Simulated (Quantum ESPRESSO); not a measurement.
# A series of single points on FeS2

System: FeS2 (Pa-3, 12 atoms in the cell).
Method: Kohn-Sham DFT of a periodic cell, LDA, GBRV 1.5 LDA, spin-polarised (Quantum ESPRESSO 7.5).

The 7 runs differ only in the geometry, by an even scaling of the cell at fixed fractional positions. The structure derives from an entry of the Crystallography Open Database.

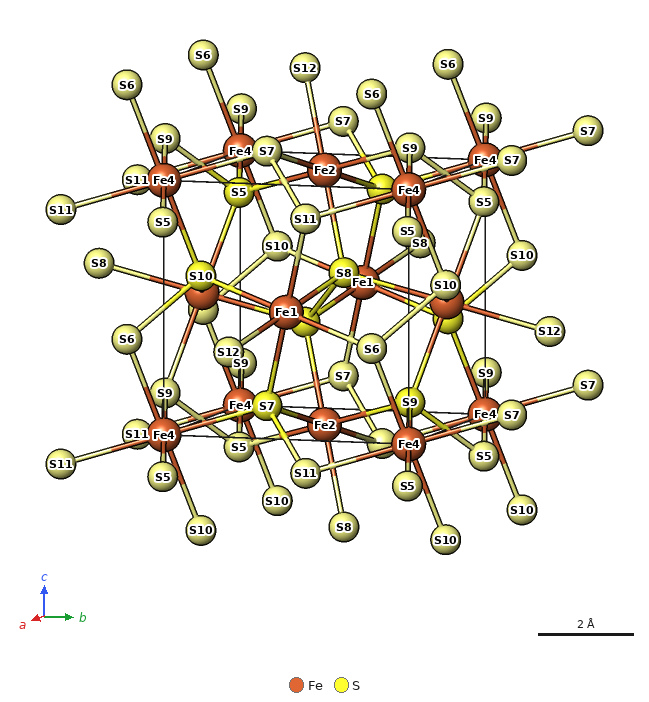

Figure 1. The structure of run 4 (ball-and-stick view of the cell of the calculation, seen slightly off an axis; neighbours outside the cell are drawn fainter; atoms are numbered from 1 in the order of the input). An atom can appear more than once, as a periodic image.

## Input of run 4
```
&CONTROL
  calculation = 'scf'
  prefix = 'pwscf'
  outdir = './tmp'
  pseudo_dir = './pseudo'
  tstress = .true.
  disk_io = 'nowf'
/
&SYSTEM
  ibrav = 0
  nat = 12
  ntyp = 2
  ecutwfc = 56
  ecutrho = 448
  nbnd = 75
  occupations = 'smearing'
  smearing = 'fd'
  degauss = 0.00367493
  nspin = 2
  starting_magnetization(1) = 0.1875
  starting_magnetization(2) = 0
/
&ELECTRONS
  conv_thr = 2.4d-09
  electron_maxstep = 120
  mixing_beta = 0.3
/
ATOMIC_SPECIES
Fe    55.8450 fe_lda_v1.5.uspp.F.UPF
S     32.0600 s_lda_v1.4.uspp.F.UPF
CELL_PARAMETERS angstrom
   5.4178000000    0.0000000000    0.0000000000
   0.0000000000    5.4178000000    0.0000000000
   0.0000000000    0.0000000000    5.4178000000
ATOMIC_POSITIONS crystal
Fe     0.0000000000    0.5000000000    0.5000000000
Fe     0.5000000000    0.5000000000    0.0000000000
Fe     0.5000000000    0.0000000000    0.5000000000
Fe     0.0000000000    0.0000000000    0.0000000000
S      0.3848200000    0.1151800000    0.8848200000
S      0.1151800000    0.8848200000    0.3848200000
S      0.8848200000    0.3848200000    0.1151800000
S      0.6151800000    0.6151800000    0.6151800000
S      0.6151800000    0.8848200000    0.1151800000
S      0.8848200000    0.1151800000    0.6151800000
S      0.1151800000    0.6151800000    0.8848200000
S      0.3848200000    0.3848200000    0.3848200000
K_POINTS automatic
3 3 3 0 0 0
```

Command:
```bash
OMP_NUM_THREADS=1 mpirun -n 2 pw.x -nk 2 -in pw.in > pw.out
```

Lattice vectors (Å) and fractional positions of run 4:
```
   5.417800    0.000000    0.000000
   0.000000    5.417800    0.000000
   0.000000    0.000000    5.417800
Fe  0.000000  0.500000  0.500000
Fe  0.500000  0.500000  0.000000
Fe  0.500000  0.000000  0.500000
Fe  0.000000  0.000000  0.000000
S   0.384820  0.115180  0.884820
S   0.115180  0.884820  0.384820
S   0.884820  0.384820  0.115180
S   0.615180  0.615180  0.615180
S   0.615180  0.884820  0.115180
S   0.884820  0.115180  0.615180
S   0.115180  0.615180  0.884820
S   0.384820  0.384820  0.384820
```

Run 6 differs from it as follows:
```diff
-   5.4178000000    0.0000000000    0.0000000000
-   0.0000000000    5.4178000000    0.0000000000
-   0.0000000000    0.0000000000    5.4178000000
+   5.4890950180    0.0000000000    0.0000000000
+   0.0000000000    5.4890950180    0.0000000000
+   0.0000000000    0.0000000000    5.4890950180
```

## Results, with one run withheld

```tsv
run	volume per atom (Å³)	free energy per atom, from the lowest run given (meV)	pressure (GPa)	gap on the mesh (eV)
1	12.457	0.00	−1.79	0.59
2	12.722	6.06	−5.54	0.59
3	12.987	17.96	−8.84	0.59
4	13.252	35.02	−11.77	0.58
5	13.517	56.64	−14.36	0.58
6	13.782	?	?	?
7	14.047	111.47	−18.64	0.58
```

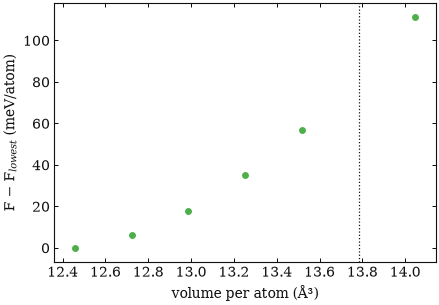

Figure 2. Free energy per atom of the runs given; the dotted line marks run 6.

Fit the runs given and predict run 6.

A cubic polynomial in V^(−2/3) (the Birch–Murnaghan form), fitted to the 6 runs given, misses them by under 0.01 meV per atom. With x = V^(−2/3) − 0.17953 Å⁻², it reads F = 27.619 − 7281.5 x + 4.6162e+05 x² + 1.0021e+06 x³ (meV per atom). At run 6 it gives 82.28 meV per atom, and the run itself gives 82.28. The slope of the fit gives a pressure −dF/dV of −16.62 GPa there, and the run prints −16.63 GPa. The fit has no minimum inside this range.

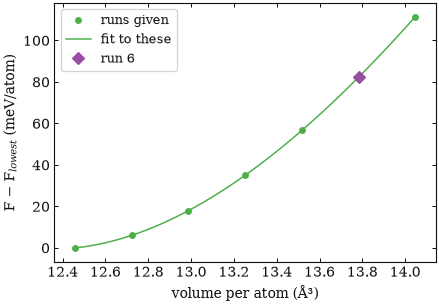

Figure 3. The fit and the withheld run.

## Some lines of the output (run 6)
```
[...]
     total energy              =   -1194.58599981 Ry
     total energy              =   -1194.58813875 Ry
     total energy              =   -1194.58866163 Ry
     total energy              =   -1194.58871654 Ry
     total energy              =   -1194.58875324 Ry
     total energy              =   -1194.58875416 Ry
     total energy              =   -1194.58875448 Ry
     total energy              =   -1194.58875457 Ry
     total energy              =   -1194.58875459 Ry
     the Fermi energy is    12.0524 ev
!    total energy              =   -1194.58875459 Ry
     The total energy is F=E-TS. E is the sum of the following terms:
     Computing stress (Cartesian axis) and pressure
          total   stress  (Ry/bohr**3)                   (kbar)     P=     -166.32
```

Notes: Semilocal DFT without U tends to delocalise the d electrons of such compounds and to underestimate the gap.

Run times: 7 timed runs behind this (LDA single point; inputs of 12 atoms) took 85 s to 1.8 min of wall time each (median 98 s), on 2 MPI ranks of Intel Xeon Platinum 8488C (Sapphire Rapids). The hosts were shared with other jobs, which can slow a run.
